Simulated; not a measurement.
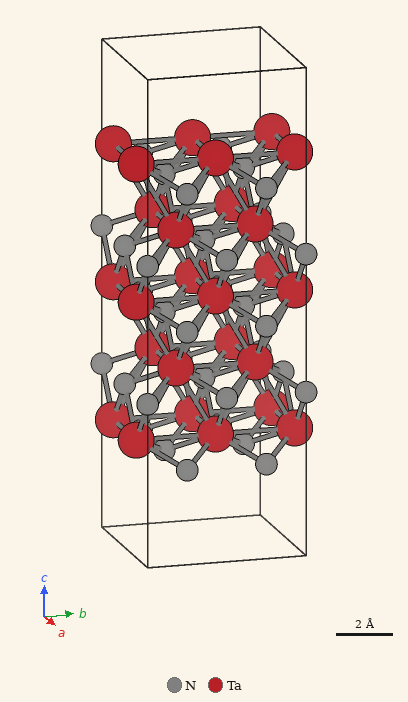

**Figure 1.** The structure (ball-and-stick view of the 2 × 2 repeat of the cell, with the vacuum cut short, seen slightly off an axis). An atom can appear more than once, as a periodic image.

## Single-point calculation of TaN

- system: TaN (slab, 10 atoms in the cell)
- method: DFT PBE, scalar-relativistic, plane waves, PAW, no spin polarisation

The structure derives from an entry of the Crystallography Open Database. It belongs to a series of runs on one base structure; here: (1 0 0) slab cut from the bulk. Figures and captions count atoms from 1; the log counts them from 0 in places.

### Input file
```yaml
crystal:
  lattice:
    - [2.8977716015, 0.0, 0.0]
    - [0.0, 2.9501846798, 0.0]
    - [0.0, 0.0, 26.0713844736]
  atoms:
    - { symbol: "N", position: [0.0, 0.5, 0.2876717195] }
    - { symbol: Ta, position: [0.5, 0.0, 0.3203376088] }
    - { symbol: "N", position: [0.0, 0.0, 0.3856693874] }
    - { symbol: Ta, position: [0.5, 0.5, 0.4183352767] }
    - { symbol: "N", position: [0.0, 0.5, 0.4836670553] }
    - { symbol: Ta, position: [0.5, 0.0, 0.5163329447] }
    - { symbol: "N", position: [0.0, 0.0, 0.5816647233] }
    - { symbol: Ta, position: [0.5, 0.5, 0.6143306126] }
    - { symbol: "N", position: [0.0, 0.5, 0.6796623912] }
    - { symbol: Ta, position: [0.5, 0.0, 0.7123282805] }
basis:
  ecutwfc: 420
kpoints:
  mp_grid: { grid: [12, 12, 1] }
hamiltonian:
  xc: pbe
scf:
  occupations: { method: gaussian, width: 0.1 }
output:
  forces: true
  stress: true
  eigenvalues: true
  write_density: true
  write_potential: true
  elf: true
  volumetric_format: npy
efield:
  axis: 3
  dipole_correction: true
  ramp_width: 0.04
```

Machine: 1 thread of Intel Xeon @ 2.50GHz (Skylake/Cascade Lake), 189 GiB of memory available, shared host.

Launched with:
```bash
dft run input.yaml --threads 1 --pin off --max-ram 2560MiB --backend cpu --events-out ev --progress --plain --runs-dir out
```

### Log
```
Engine: dft, x86_64-unknown-linux-gnu
Pseudopotentials: kind: paw
Pseudopotential: N, paw, valence charge 5, recommended cutoff 420 eV (normal), N.paw
Pseudopotential: Ta, paw, valence charge 13, recommended cutoff 420 eV (normal), Ta.paw
Functional definition: PBE
  parameter kappa = 0.804
  parameter beta = 0.06672455060314922
  exchange = pbe_x(kappa = kappa, mu = beta*pi^2/3)
  correlation = pbe_c(beta = beta)
Crystal: 10 atoms, lattice volume = 222.883 Å³
Basis set: ecut = 420 eV, 4287 PW (Γ), exchange–correlation on 40×40×360 points (8 copies of the dense FFT grid, shifted against one another)
Bands: 55, of which v1, the nominal top of the filled ones, is band 45 counted from 1 (44 counted from 0)
Symmetry: 4 space group operations
Space group: Pmm2 (ITA 25), of the structure as read, at distance tolerance 6.1e-5 Å
k-points: 49 of 144
Non-local potential: N, projectors of the file, l = 0: 2, l = 1: 2, l = 2: 1
Non-local potential: Ta, projectors of the file, l = 0: 3, l = 1: 2, l = 2: 2, l = 3: 1
PAW form: soft (Blöchl's): semilocal exchange-correlation on the pseudo side does not see the compensation charge
PAW one-centre angular grid: N, 110 points (default); XC on 64 Gauss nodes
PAW one-centre angular grid: Ta, 590 points (default); XC on 64 Gauss nodes
Initial density: superposition of atomic densities (neutral atoms: chi_scale 0, normalization atom), corrected by the library's trained network
Initial wavefunctions: pseudopotential atomic-orbital guess
Functional: x = pbe(κ = 0.804, μ = 0.2195149727645171), c = pbe(β = 0.06672455060314922)
SCF iter   1: F=—  HF=-51590.011041 eV  |F-HF|=—  |Δ(HF+E_count)|=         —  Δρ=1.57e-2  dr2=2.23e1  ethr=1.77e-3  p=-0.032 e·Å  D=-2.58e-2 V/Å  ΔV_dip=0.67 eV  dr2_dipole=1.61e1  V_vac-E_F(+/−)=5.81/5.13 eV  ⟨swp⟩=8.0  Hψ=13434  notcnv=0
efield: sawtooth ramp at fractional position 0.9800 (placed from the atoms, in the widest stretch of the axis that holds none; the zero of the levels goes with the place), width 0.0400; the density the first Hamiltonian is built on has a dipole p = -0.032 e·Å; the dipole correction subtracts the counter field D = -2.58e-2 V/Å, which shifts the + side's vacuum level by +0.67 eV against the − side's; the planar-averaged density in the ramp window peaks in size at 7.8e-5 e/Å³
preconditioner: auto → LDOS  [metal: Δε(μ)=0.033 eV  Ē_g=9.130 eV  σ=0.100 eV  W_gap=0.18  n_scr=50 (ndim 8)  ℏωp=17.6 eV  f_vac=0.449  D(μ)=3.29/eV (n_scr^D=12)  β→1.0]
SCF iter   2: F=—  HF=-51589.498853 eV  |F-HF|=—  |Δ(HF+E_count)|=   5.12e-1  Δρ=1.01e-2  dr2=1.90e0  ethr=1.77e-3  p=0.018 e·Å  D=1.48e-2 V/Å  ΔV_dip=-0.39 eV  dr2_dipole=1.76e-1  V_vac-E_F(+/−)=5.46/5.84 eV  ⟨swp⟩=3.9  Hψ=4095  notcnv=0  defer=150
SCF iter   3: F=—  HF=-51589.385667 eV  |F-HF|=—  |Δ(HF+E_count)|=   1.13e-1  Δρ=5.36e-3  dr2=1.18e0  ethr=1.77e-3  p=0.043 e·Å  D=3.48e-2 V/Å  ΔV_dip=-0.91 eV  dr2_dipole=9.16e-1  V_vac-E_F(+/−)=5.43/6.34 eV  ⟨swp⟩=2.7  Hψ=3616  notcnv=0  defer=148
SCF iter   4: F=—  HF=-51589.370329 eV  |F-HF|=—  |Δ(HF+E_count)|=   1.53e-2  Δρ=3.07e-3  dr2=8.86e-2  ethr=1.31e-3  p=0.057 e·Å  D=4.65e-2 V/Å  ΔV_dip=-1.21 eV  dr2_dipole=2.60e-2  V_vac-E_F(+/−)=5.37/6.59 eV  ⟨swp⟩=1.8  Hψ=2924  notcnv=0  defer=149
SCF iter   5: F=—  HF=-51589.364496 eV  |F-HF|=—  |Δ(HF+E_count)|=   5.83e-3  Δρ=1.53e-3  dr2=6.19e-2  ethr=9.84e-5  p=0.056 e·Å  D=4.53e-2 V/Å  ΔV_dip=-1.18 eV  dr2_dipole=4.08e-2  V_vac-E_F(+/−)=5.36/6.54 eV  ⟨swp⟩=2.0  Hψ=3744  notcnv=0  defer=150
SCF iter   6: F=—  HF=-51589.363335 eV  |F-HF|=—  |Δ(HF+E_count)|=   1.16e-3  Δρ=5.01e-4  dr2=9.21e-4  ethr=6.87e-5  p=0.053 e·Å  D=4.30e-2 V/Å  ΔV_dip=-1.12 eV  dr2_dipole=6.13e-7  V_vac-E_F(+/−)=5.37/6.49 eV  ⟨swp⟩=1.2  Hψ=2626  notcnv=0  defer=150
SCF iter   7: F=—  HF=-51589.363709 eV  |F-HF|=—  |Δ(HF+E_count)|=   3.74e-4  Δρ=3.02e-4  dr2=7.97e-4  ethr=1.02e-6  p=0.053 e·Å  D=4.32e-2 V/Å  ΔV_dip=-1.13 eV  dr2_dipole=1.31e-4  V_vac-E_F(+/−)=5.38/6.50 eV  ⟨swp⟩=2.8  Hψ=4733  notcnv=0  defer=150
SCF iter   8: F=—  HF=-51589.363708 eV  |F-HF|=—  |Δ(HF+E_count)|=   2.27e-7  Δρ=1.74e-4  dr2=6.18e-4  ethr=8.85e-7  p=0.053 e·Å  D=4.31e-2 V/Å  ΔV_dip=-1.12 eV  dr2_dipole=3.63e-4  V_vac-E_F(+/−)=5.38/6.51 eV  ⟨swp⟩=2.0  Hψ=3401  notcnv=0  defer=150
SCF iter   9: F=—  HF=-51589.363704 eV  |F-HF|=—  |Δ(HF+E_count)|=   4.92e-6  Δρ=9.76e-5  dr2=4.04e-4  ethr=6.86e-7  p=0.053 e·Å  D=4.31e-2 V/Å  ΔV_dip=-1.12 eV  dr2_dipole=2.65e-4  V_vac-E_F(+/−)=5.39/6.51 eV  ⟨swp⟩=1.6  Hψ=2762  notcnv=0  defer=150
SCF iter  10: F=—  HF=-51589.363705 eV  |F-HF|=—  |Δ(HF+E_count)|=   1.71e-6  Δρ=6.64e-5  dr2=4.30e-5  ethr=4.49e-7  p=0.053 e·Å  D=4.31e-2 V/Å  ΔV_dip=-1.12 eV  dr2_dipole=9.55e-6  V_vac-E_F(+/−)=5.39/6.51 eV  ⟨swp⟩=1.5  Hψ=2945  notcnv=0  defer=150
SCF iter  11: F=—  HF=-51589.363506 eV  |F-HF|=—  |Δ(HF+E_count)|=   2.00e-4  Δρ=2.62e-5  dr2=6.05e-6  ethr=4.78e-8  p=0.053 e·Å  D=4.30e-2 V/Å  ΔV_dip=-1.12 eV  dr2_dipole=7.44e-7  V_vac-E_F(+/−)=5.39/6.51 eV  ⟨swp⟩=1.7  Hψ=3250  notcnv=0  defer=150
SCF iter  12: F=—  HF=-51589.363506 eV  |F-HF|=—  |Δ(HF+E_count)|=   1.42e-7  Δρ=8.47e-6  dr2=2.79e-7  ethr=6.73e-9  p=0.053 e·Å  D=4.29e-2 V/Å  ΔV_dip=-1.12 eV  dr2_dipole=2.02e-9  V_vac-E_F(+/−)=5.39/6.51 eV  ⟨swp⟩=2.1  Hψ=3551  notcnv=0  defer=150
SCF iter  13: F=-51589.363506 eV  HF=-51589.363506 eV  |F-HF|=8.38e-9  |Δ(HF+E_count)|=   1.80e-7  Δρ=4.94e-6  dr2=6.51e-8  ethr=1.11e-10  p=0.053 e·Å  D=4.29e-2 V/Å  ΔV_dip=-1.12 eV  dr2_dipole=8.43e-9  V_vac-E_F(+/−)=5.39/6.51 eV  ⟨swp⟩=30.5  Hψ=28274  notcnv=0
SCF 1 converged in 13 iterations: F = -51589.363506 eV  dr2 = 6.51e-8
  greatest PAW one-centre occupation: 0.999 electrons in one spin orbital (limit 2), on the Ta atom at site 7 (counted from 0), in its partial waves of l = 0
```

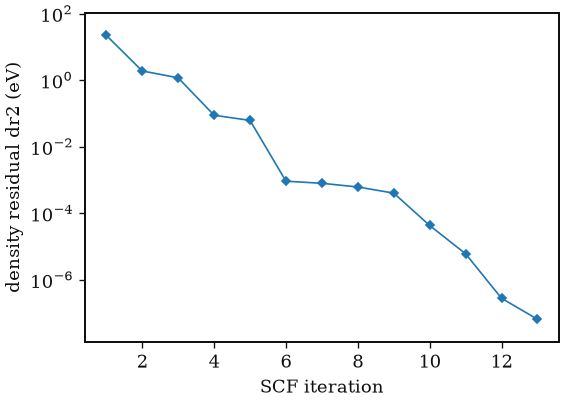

**Figure 2.** Convergence of the self-consistent field: density residual dr2 against the SCF iteration. The residual falls at every step.

```
WARN: The output density's exchange-correlation potential varies sharply where the density is thin. Do not read a vacuum level from v_tot or v_xc, or from such a field of the output density. On a cell that repeats whose density bears no net charge and no dipole along the vacuum's axis use v_es (v_loc + v_h of the components); under efield.dipole_correction with no amplitude use v_es + v_field, which holds any external_charges[].barrier, or the levels of the report's work_function block, which leave it out; under a non-zero efield.amplitude the vacuum is tilted and has no level; on a cell that repeats and bears such a dipole with no correction it is tilted too, and efield.dipole_correction with no amplitude gives each side of its ramp a level where efield: is served; in a cell that repeats whose density bears a net charge (total_charge, or a fill off its count) it is curved and has none; of a slab under crystal.periodic whose density bears no net charge use v_es, which has a level on each side, short of where the two are joined; of another it falls or rises all the way out and has none; of a slab beside external_charges read slab_vacuum_level instead, which it has where they leave it neutral. The grid or the basis barely resolves most such structure, and the values can differ between equally converged runs; as a rule a tighter scf.convergence.dr2_threshold does not remove it. Where the density itself ripples (under the LDA too) a higher basis.ecutwfc lessens it. The files hold the spikes' plane waves up to the density's cutoff. Files: v_tot_of_output_density and the like, and their columns of v_z.tsv (output.write_potential); v_xc_of_output_density and the like, and their columns of v_comp_z.tsv (output.write_potential_components). Measured: with its Gaussian average of σ = 0.25 Å subtracted twice, the exchange-correlation potential is over 0.1 eV at 26 of the grid points where the equally averaged density (valence and model cores) is under 1e-3 e/Å³, and 0.403 eV at the most among them, at an averaged density of 7.2e-7 e/Å³. The input density's (outcome.potential() and, of a run that writes arrays, v_tot and v_xc) is over 0.1 eV, so measured, at 110 points of its own thin density, 0.152 eV at the most. See output.write_potential in the manual, Limitations
SCF converged after 13 iterations
Free energy (F): -51589.363506 eV
Harris-Foulkes:  -51589.363506 eV  (|F-HF|=8.38e-9)
Internal energy: -51589.340608 eV  (E = F + TS)
E sigma→0 (E₀):  -51589.352057 eV
Entropy (-TS):   -0.022898 eV (-2.290 meV/atom)
Fermi energy:    6.605904 eV
Dipole field:    D = 0.043046 V/Å  (p = 0.053021 e·Å, saw-weighted, corrected)
Work function:   Φ+ = 5.3879 eV   Φ− = 6.5103 eV
Levels:          The Fermi level and band energies are counted from a zero that moves with the ramp; work functions are not
--- Per-component energies (eV) ---
  E_band       = -1436.921131
  E_kinetic    = 2480.801422
  E_local      = -101521.605538  (includes V_loc(G=0)·N_el)
  E_nonlocal   = 297.591417
  E_hartree    = 49685.445003
  E_xc         = -1393.626376
  E_vxc        = -1403.567097  (∫ρ·V_xc dr)
  E_paw        = -42618.782213  (= ΣΔE_a)
  E_vpaw       = -660.334087  (= ΣTr[D̂ρ^β])
  E_aug_tail   = 0.001038  (compensation charges beyond the density's cutoff)
  E_efield     = 0.001141  (sawtooth field / dipole correction)
  E_vefield    = -0.730919  (∫n·V_field dr)
  E_ewald      = 41480.833498
  E_smearing   = -0.022898  (= −TS)
  E_closure    = 0.000000  (closes the sum)
  Σ components = -51589.363506   (vs F -51589.363506, Δ=0.00e0)
--- Forces (eV/Å), atoms counted from 1 ---
  atom   1  N      0.00000000     0.00000000     2.90005724
  atom   2  Ta     0.00000000     0.00000000    -3.34867124
  atom   3  N      0.00000000     0.00000000     0.09336712
  atom   4  Ta     0.00000000     0.00000000     0.18694411
  atom   5  N      0.00000000     0.00000000     0.13522835
  atom   6  Ta     0.00000000     0.00000000    -0.12992847
  atom   7  N      0.00000000     0.00000000     0.02071712
  atom   8  Ta     0.00000000     0.00000000     0.31375098
  atom   9  N      0.00000000     0.00000000    -0.25338607
  atom  10  Ta     0.00000000     0.00000000     0.08186358
  max |Σ_I F_I| component: 5.73e-5 eV/Å
--- Stress (GPa, compression-positive) ---
       -5.082604       0.000000       0.000000
        0.000000      -5.604675       0.000000
        0.000000       0.000000      -0.656878
  P = ⅓ Tr σ = -3.7814 GPa (-37.814 kbar)
--- Band table (eV; the first three rows and the last of 49) ---
  k-point 0: bands = ["-61.7697", "-61.7059", "-61.5858", "-61.3715", "-61.3347", "-28.6690", "-28.3955", "-28.1888", "-28.0814", "-28.0248", "-27.9711", "-27.9646", "-27.9555", "-27.8935", "-27.8206", "-27.6865", "-27.6765", "-27.6072", "-27.4625", "-27.4211", "-10.6087", "-10.0534", "-9.4047", "-8.8231", "-7.2502", "-1.0794", "-0.3297", "0.6393", "1.6963", "1.8808", "2.3869", "2.4887", "2.9095", "2.9255", "3.0181", "3.2705", "3.3231", "3.5114", "3.6062", "3.6541", "3.6569", "3.8593", "4.3618", "5.4892", "5.5237", "5.9269", "9.3528", "9.4312", "9.6266", "9.8740", "10.1707", "10.2121", "10.2342", "10.4238", "10.4265"]
  k-point 1: bands = ["-61.7669", "-61.7037", "-61.5834", "-61.3686", "-61.3330", "-28.6545", "-28.3914", "-28.2013", "-28.1208", "-28.0188", "-28.0131", "-27.9735", "-27.9515", "-27.8895", "-27.8616", "-27.6975", "-27.6719", "-27.6417", "-27.4635", "-27.4586", "-10.5105", "-9.9673", "-9.3341", "-8.7660", "-7.1668", "-1.0153", "-0.3123", "0.5880", "1.5590", "1.8774", "2.1399", "2.3563", "2.7571", "2.9097", "2.9442", "3.0541", "3.1073", "3.5349", "3.5999", "3.6915", "4.1546", "4.2539", "4.3755", "5.4861", "5.7172", "5.7870", "9.0896", "9.1453", "9.4106", "9.7266", "9.7512", "9.8825", "10.1000", "10.1858", "10.3507"]
  k-point 2: bands = ["-61.7594", "-61.6975", "-61.5770", "-61.3605", "-61.3284", "-28.6181", "-28.3975", "-28.2671", "-28.2047", "-28.0925", "-28.0404", "-28.0021", "-27.9407", "-27.9363", "-27.8787", "-27.7611", "-27.7072", "-27.6594", "-27.5669", "-27.4479", "-10.2349", "-9.7283", "-9.1433", "-8.6175", "-6.9383", "-0.8545", "-0.3119", "0.3762", "1.0532", "1.5125", "1.8585", "2.2625", "2.3288", "2.7004", "2.7373", "2.8574", "3.2147", "3.4211", "3.9235", "3.9768", "4.1666", "4.7025", "5.0753", "5.4258", "5.7475", "6.1377", "8.5556", "8.6723", "8.7251", "9.1973", "9.2274", "9.3732", "9.7462", "9.8609", "10.2844"]
  k-point 48: bands = ["-61.6847", "-61.6276", "-61.5058", "-61.2762", "-61.2723", "-28.6859", "-28.6517", "-28.6313", "-28.6105", "-28.5980", "-28.4546", "-28.3724", "-28.2781", "-28.1421", "-28.0869", "-28.0653", "-28.0096", "-27.9431", "-27.7888", "-27.6871", "-8.9383", "-8.8823", "-8.7476", "-8.5284", "-6.4403", "-0.3614", "-0.3207", "-0.3011", "-0.2786", "-0.0280", "0.1388", "0.3069", "0.6115", "1.3243", "1.5638", "2.2909", "2.3664", "2.6968", "3.4072", "5.0923", "5.5262", "6.0345", "6.2936", "6.7140", "8.1109", "8.1370", "10.3013", "10.4163", "10.6738", "10.8215", "10.9512", "11.2282", "11.8926", "12.0590", "12.4294"]
```

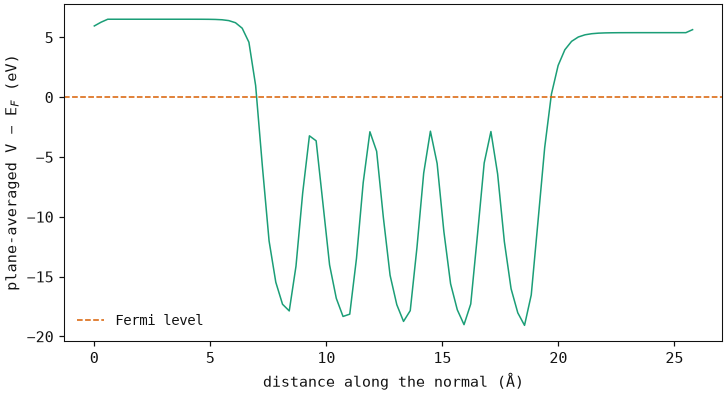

**Figure 3.** Plane average of the electrostatic potential energy of an electron across the cell, from the Fermi level. The vacuum level lies 5.39 eV above the Fermi level on the upper side and 6.51 eV on the lower.

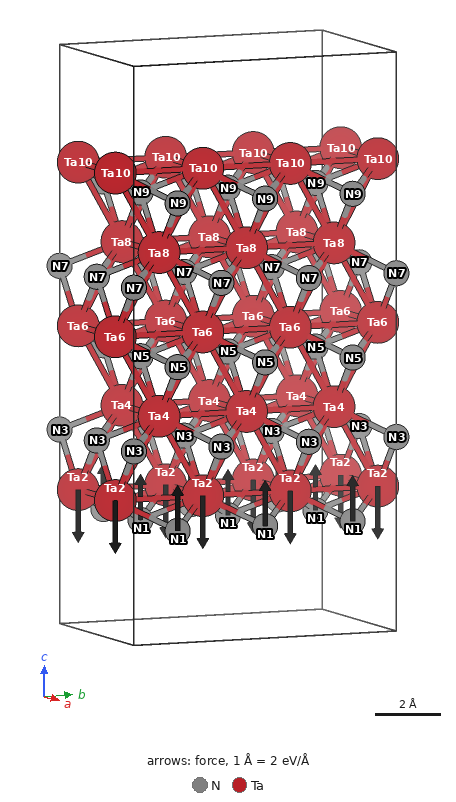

**Figure 4.** Forces on the atoms as black arrows (ball-and-stick view of the 2 × 3 repeat of the cell, with the vacuum cut short, seen slightly off an axis; atoms are numbered from 1 in the order of the input); the smallest are left out. The largest act on Ta2 (3.35 eV/Å); N1 (2.90 eV/Å). The geometry is not a stationary point of this energy.

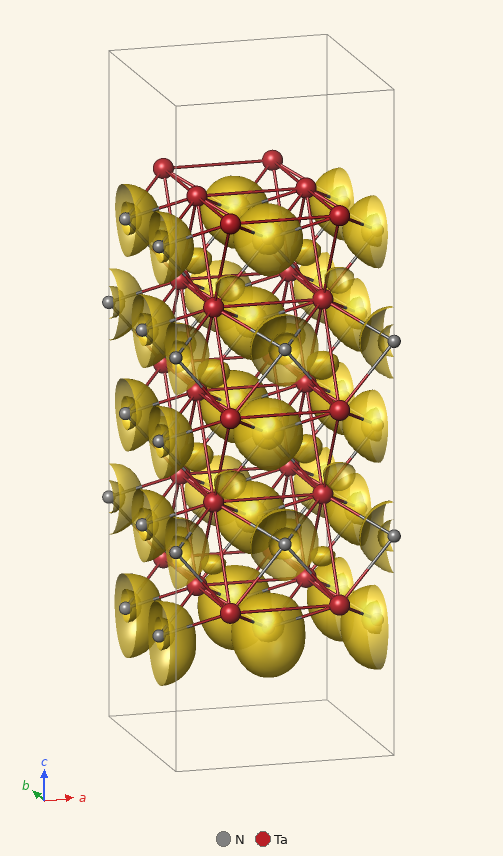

**Figure 5.** Isosurface of the electron localisation function at 0.65 (yellow), seen slightly off an axis. Only the valence region is drawn (cores and ρ < 0.01 e/Å³ removed). Sticks mark near contacts. Values along some short contacts: Ta–N (2.24 Å): the ELF is about 0.20 at the midpoint (a polar contact without a shared pair, in a metal). Ta–Ta (2.90 Å): the ELF is about 0.25 at the midpoint; no shared electron pair. In a PAW calculation such maps are meaningful between the atoms, not at the nuclei.

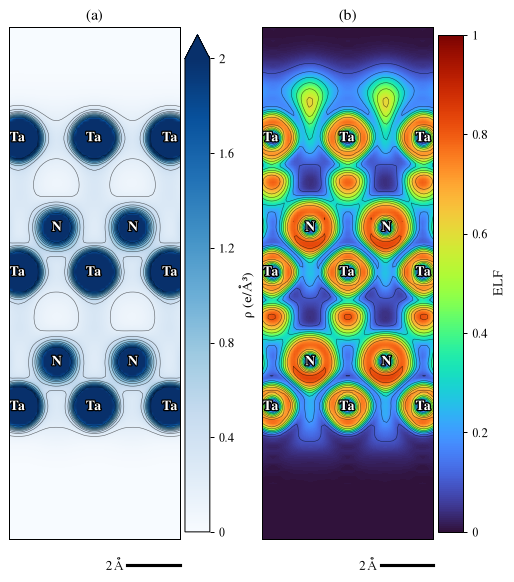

**Figure 6.** (a) valence electron density; (b) electron localisation function on the (010) plane of the calculation cell, a cut from vacuum to vacuum. The section cuts through Ta and N sites. Ta–N (2.24 Å): ρ at the midpoint is about 0.53 e/Å³; the ELF is about 0.20 at the midpoint (a polar contact without a shared pair, in a metal). Ta–Ta (2.90 Å): the density is about 0.28 e/Å³ at the midpoint; the ELF is about 0.25 at the midpoint; no localised pair between them. The density dies away to nearly zero in the vacuum. The strong features right at Ta lie inside the PAW spheres (semicore, d or f shells) and say nothing about bonding.

### Key numbers

| quantity | value |
| --- | --- |
| outcome | converged |
| electrons treated | 90 |
| free energy | −51589.3635 eV |
| work function, top face | 5.39 eV |
| work function, bottom face | 6.51 eV |
| Fermi energy | 6.606 eV |
| gap on the k-point mesh | none (metallic) |
| work function (upper face) | 5.39 eV |
| largest force (length of the vector) | 3.349 eV/Å |
| wall time | 2.7 min |
| peak memory | 0.69 GiB |

The program warns: the exchange-correlation potential is rough where the density is thin. Spin–orbit coupling is left out, which matters for Ta.
